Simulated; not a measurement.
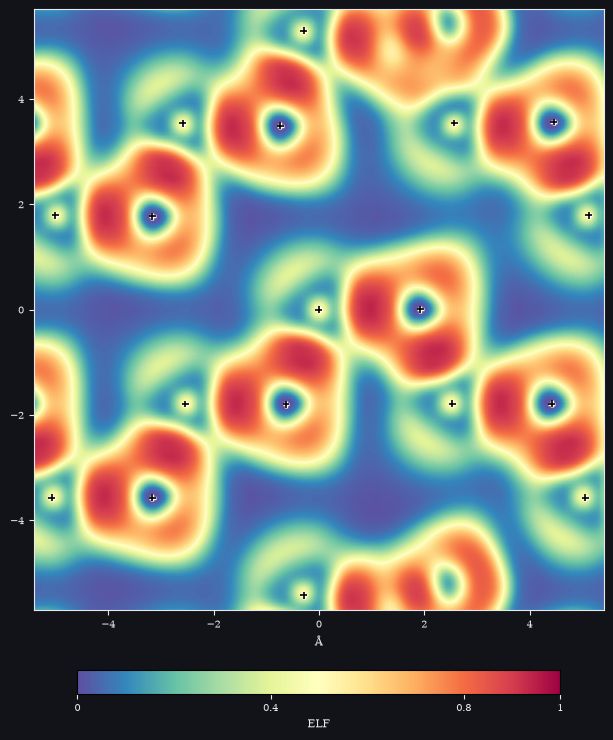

The electron localisation function on a plane through atoms (crosses mark nuclei in the plane).

All numbers below come from DFT PBE, scalar-relativistic, plane waves, PAW.

Candidates:
A. Cu₁₆O₇ (cell charge −1, with a compensating background) (cell with a defect), a = 7.44 Å, b = 7.44 Å, c = 7.44 Å, α = 109.47°, β = 109.47°, γ = 109.47°. The program warned that a starting moment wasn't kept; spin-polarised, but the moments vanished.
B. Si₃₀P (cell with a defect), a = 9.22 Å, b = 9.22 Å, c = 9.99 Å, α = 116.09°, β = 116.09°, γ = 92.69°. Spin-polarised.
C. Si₁₆C₁₇ (cell with a defect), a = 6.19 Å, b = 6.19 Å, c = 10.13 Å, α = 90.00°, β = 90.00°, γ = 120.00°. 

> Which system is this?

Candidate C: Si₁₆C₁₇ on the (110) plane of the calculation cell, which holds Si and C. Si–C (1.84 Å): the ELF peaks at about 0.95 between the atoms.

Cost: 3 timed runs behind this (PBE relaxation; inputs of 23 to 33 atoms) took 69 s to 3 min of wall time each, on 4 threads of Arm Neoverse V1. The hosts were shared, and the program was a development build.
